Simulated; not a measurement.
**A series of single points on SnO**

System: SnO (Pmn2₁, 4 atoms in the cell).
Method: DFT r2SCAN, scalar-relativistic, plane waves, PAW, no spin polarisation.

The 8 runs differ only in the geometry, by a strain of the cell at fixed fractional positions. Against run 5, the strain is εyy = η. The structure derives from a Materials Project entry.

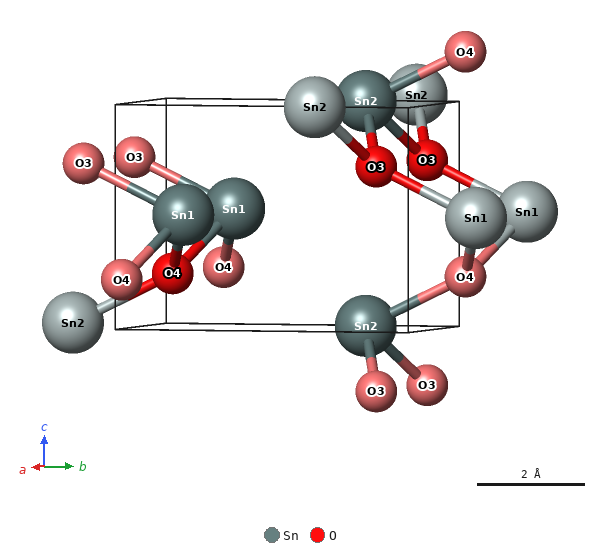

Figure 1. The structure of run 5 (ball-and-stick view of the cell of the calculation, seen at an oblique angle; neighbours outside the cell are drawn fainter; atoms are numbered from 1 in the order of the input). An atom can appear more than once, as a periodic image.

## Input of run 5
```yaml
crystal:
  lattice:
    - [3.355005, 0.0, 0.0]
    - [0.0, 5.73084504, 0.0]
    - [0.0, 0.0, 4.22197]
  atoms:
    - { symbol: Sn, position: [0.0, 0.231909, 0.513144] }
    - { symbol: Sn, position: [0.5, 0.768091, 0.013144] }
    - { symbol: O, position: [0.0, 0.89125, 0.736857] }
    - { symbol: O, position: [0.5, 0.10875, 0.236857] }
basis:
  ecutwfc: 500
kpoints:
  mp_grid: { grid: [8, 6, 6] }
hamiltonian:
  xc: r2scan
scf:
  occupations: { method: gaussian, width: 0.05 }
output:
  forces: true
  stress: true
  eigenvalues: true
```

Command:
```bash
dft run input.yaml --threads 1 --pin off --max-ram 2560MiB --backend cpu --events-out ev --progress --plain --runs-dir out
```

Lattice vectors (Å) and fractional positions of run 5:
```
   3.355005    0.000000    0.000000
   0.000000    5.730845    0.000000
   0.000000    0.000000    4.221970
Sn  0.000000  0.231909  0.513144
Sn  0.500000  0.768091  0.013144
O   0.000000  0.891250  0.736857
O   0.500000  0.108750  0.236857
```

Run 2 differs from it as follows:
```diff
-    - [0.0, 5.73084504, 0.0]
+    - [0.0, 5.58899244, 0.0]
```

## Results, with one run withheld

| run | strain parameter η (%) | free energy per atom, from the lowest run given (meV) | pressure (GPa) | gap on the mesh (eV) |
| --- | --- | --- | --- | --- |
| 1 | −2.9703 | 0.00 | −1.39 | 1.62 |
| 2 | −2.4752 | ? | ? | ? |
| 3 | −1.9802 | 0.52 | −2.25 | 1.67 |
| 4 | −1.4851 | 1.46 | −2.66 | 1.69 |
| 5 | 0.0000 | 6.79 | −3.80 | 1.76 |
| 6 | 0.4950 | 9.36 | −4.15 | 1.78 |
| 7 | 0.7426 | 10.78 | −4.33 | 1.79 |
| 8 | 0.9901 | 12.29 | −4.49 | 1.80 |

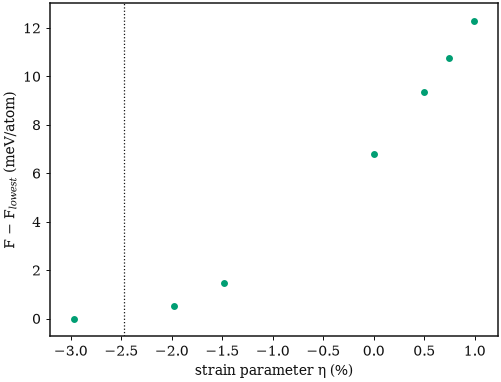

Figure 2. Free energy per atom of the runs given; the dotted line marks run 2.

Estimate the energy of run 2 from the others.

A cubic polynomial in the coordinate, fitted to the 7 runs given, misses them by under 0.01 meV per atom. With x = η + 0.6011, it reads F = 4.194 + 3.8369 x + 0.82106 x² − 0.021632 x³ (meV per atom). At run 2 it gives 0.03 meV per atom, and the run itself gives 0.03. The fit has its minimum at η = −2.7544 %. The gap on the mesh goes, without turning, from 1.62 eV in run 1 to 1.80 eV in run 8; run 2 has 1.64 eV. These are gaps of this functional on this mesh, which can miss the band edges; they aren't the measured gap.

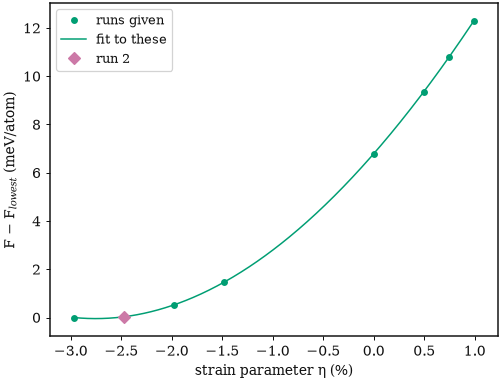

Figure 3. The fit and the withheld run.

## Output, shortened to warnings, some set-up lines, iterations and results (run 2)
```
Basis set: ecut = 500 eV, 1987 PW (Γ), exchange–correlation on 100×180×128 points (64 copies of the dense FFT grid, shifted against one another)
Symmetry: 4 space group operations
k-points: 80 of 288 (time reversal used)
Initial density: superposition of atomic densities (neutral atoms: chi_scale 0, normalization atom), corrected by the library's trained network
[...]
SCF iter   1: F=—  HF=-13214.292216 eV  |F-HF|=—  |Δ(HF+E_count)|=         —  Δρ=7.11e-3  dr2=3.60e-2  dr2_τ=1.04e-1  ethr=1.77e-3  ⟨swp⟩=6.2  Hψ=9039  notcnv=0
SCF iter   2: F=—  HF=-13214.350311 eV  |F-HF|=—  |Δ(HF+E_count)|=   5.81e-2  Δρ=4.26e-3  dr2=9.65e-3  dr2_τ=5.83e-4  ethr=9.01e-5  ⟨swp⟩=2.0  Hψ=3682  notcnv=0
SCF iter   3: F=—  HF=-13214.350579 eV  |F-HF|=—  |Δ(HF+E_count)|=   2.68e-4  Δρ=8.07e-4  dr2=5.25e-4  dr2_τ=9.56e-5  ethr=2.41e-5  ⟨swp⟩=2.0  Hψ=3522  notcnv=0
SCF iter   4: F=—  HF=-13214.350638 eV  |F-HF|=—  |Δ(HF+E_count)|=   5.97e-5  Δρ=3.86e-4  dr2=1.09e-4  dr2_τ=9.80e-6  ethr=1.31e-6  ⟨swp⟩=2.0  Hψ=2720  notcnv=0
SCF iter   5: F=—  HF=-13214.350636 eV  |F-HF|=—  |Δ(HF+E_count)|=   2.62e-6  Δρ=1.03e-4  dr2=7.75e-6  dr2_τ=7.99e-7  ethr=2.72e-7  ⟨swp⟩=2.0  Hψ=2540  notcnv=0
SCF iter   6: F=—  HF=-13214.350640 eV  |F-HF|=—  |Δ(HF+E_count)|=   4.70e-6  Δρ=3.14e-5  dr2=8.41e-7  dr2_τ=2.38e-8  ethr=1.94e-8  ⟨swp⟩=2.5  Hψ=3078  notcnv=0
SCF iter   7: F=-13214.350641 eV  HF=-13214.350641 eV  |F-HF|=1.44e-8  |Δ(HF+E_count)|=   3.32e-7  Δρ=7.34e-6  dr2=4.65e-8  dr2_τ=1.50e-9  ethr=2.50e-10  ⟨swp⟩=7.2  Hψ=9249  …
SCF 1 converged in 7 iterations: F = -13214.350641 eV  dr2 = 4.65e-8
SCF converged after 7 iterations
Free energy (F): -13214.350641 eV
Harris-Foulkes:  -13214.350641 eV  (|F-HF|=1.44e-8)
Internal energy: -13214.350641 eV  (E = F + TS)
E sigma→0 (E₀):  -13214.350641 eV
Fermi energy:    8.136906 eV
--- Per-component energies (eV) ---
  E_band       = -276.922387
  E_kinetic    = 722.898499
  E_local      = -2989.171072  (includes V_loc(G=0)·N_el)
  E_nonlocal   = 29.734566
  E_hartree    = 1576.019893
  E_xc         = -895.650624
  E_vxc        = -419.103413  (∫ρ·V_xc dr)
  E_paw        = -8637.729996  (= ΣΔE_a)
  E_vpaw       = -800.094511  (= ΣTr[D̂ρ^β])
  E_aug_tail   = 0.001978  (compensation charges beyond the density's cutoff)
  E_vtau       = 26.773811  (kinetic-family band-sum trace: ∫τ·v_τ [+ j·A + Jᵃ·Aᵃ] dr)
  E_ewald      = -3021.860643
  E_core_change = 1.406758  (= ΣΔE_core)
  E_smearing   = -0.000000  (= −TS)
  E_closure    = -0.000000  (closes the sum)
  Σ components = -13214.350641   (vs F -13214.350641, Δ=0.00e0)
--- Forces (eV/Å), atoms counted from 1 ---
  atom   1  Sn     0.00000000    -0.30997434    -0.19241241
  atom   2  Sn     0.00000000     0.30997434    -0.19241241
  atom   3  O      0.00000000     0.12477660     0.19242621
  atom   4  O      0.00000000    -0.12477660     0.19242621
  max |Σ_I F_I| component: 2.76e-5 eV/Å
--- Stress (GPa, compression-positive) ---
       -3.318569       0.000000       0.000000
        0.000000      -0.417160       0.000000
        0.000000       0.000000      -1.741925
  P = ⅓ Tr σ = -1.8259 GPa (-18.259 kbar)
```

Time and hardware: 8 timed runs behind this (r2SCAN single point; inputs of 4 atoms) took 43 to 53 s of wall time each (median 50 s), on one thread of Intel Xeon at 2.5 GHz (Skylake/Cascade Lake). The hosts were shared, so the times are rough. The program was a development build.
